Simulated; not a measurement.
## Electronic structure of SiC$_{2}$N$_{4}$ in real space

```xyz
14
Lattice="6.6683 0.0000 0.0000 0.0000 6.6683 0.0000 0.0000 0.0000 6.6683" Properties=species:S:1:pos:R:3 pbc="T T T"
Si    0.0000    0.0000    0.0000
Si    3.3342    3.3342    3.3342
C     5.0013    5.0013    5.0013
C     5.0013    1.6671    1.6671
C     1.6671    1.6671    5.0013
C     1.6671    5.0013    1.6671
N     5.6980    5.6980    5.6980
N     4.3045    2.3638    2.3638
N     0.9704    0.9704    5.6980
N     2.3638    4.3045    2.3638
N     5.6980    0.9704    0.9704
N     4.3045    4.3045    4.3045
N     0.9704    5.6980    0.9704
N     2.3638    2.3638    4.3045
```

Space group Pn-3m.

Method: DFT PBEsol, scalar-relativistic, plane waves, PAW.

Core electrons are frozen (PAW), and the valence fields are smoothed inside the atomic spheres.

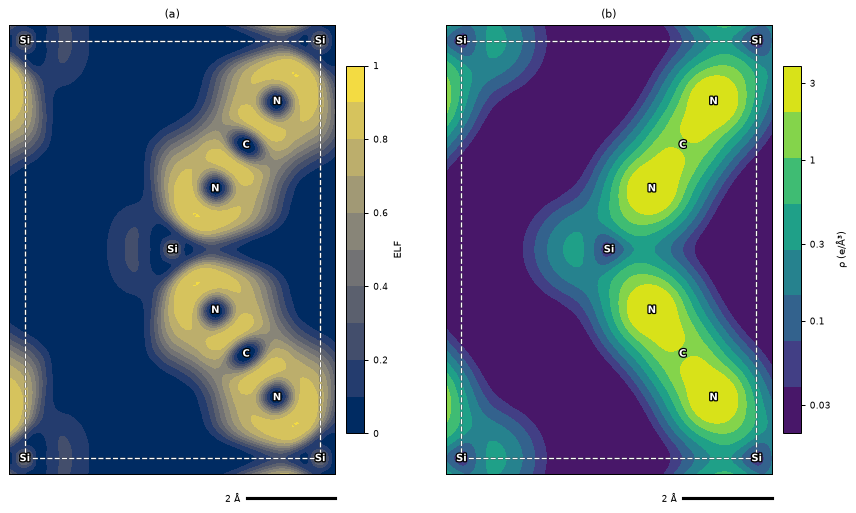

Figure 1. (a) ELF; (b) valence electron density on the (011̄) plane of the conventional cell.

What do the fields say about this system?

The plane passes through Si, C and N nuclei.
C–N (1.21 Å): the density is about 3.1 e/Å³ at the midpoint; the ELF peaks at about 0.85 between the atoms (inside overlapping PAW spheres, so only a guide) (a multiple bond).
Si–N (1.68 Å): the density is about 1.1 e/Å³ at the midpoint; the ELF peaks at about 0.90 between the atoms; a polar covalent bond.
The density dies away to nearly zero in the voids.

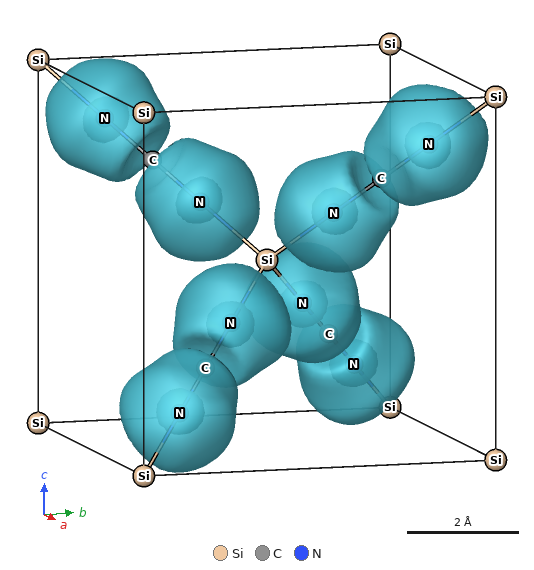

Figure 2. Isosurface of the ELF at 0.65 (cyan), seen slightly off an axis. Only the valence region is drawn (cores and ρ < 0.01 e/Å³ removed). Sticks mark near contacts.

Describe the localisation domains.

The ELF exceeds this value in eight regions wrapped around N (the valence shell of each), counted in one cell of 14 atoms. Regions shared between cells count once.

Metal or insulator at this level of theory?

It is gapped, with a Kohn–Sham gap of 4.2 eV on the k-point mesh (the band edges may lie off the mesh, which would make the gap smaller).

A run of the PBEsol cell relaxation behind this (14 atoms in its input) took 11 s on 4 threads of Arm Neoverse V1, with a peak memory of 0.72 GiB. Command: `dft run input.yaml --threads 4 --pin off --max-ram 9216MiB --backend cpu --events-out ev --progress --plain --runs-dir out`. The host was shared, so the time is rough. The program was a development build.
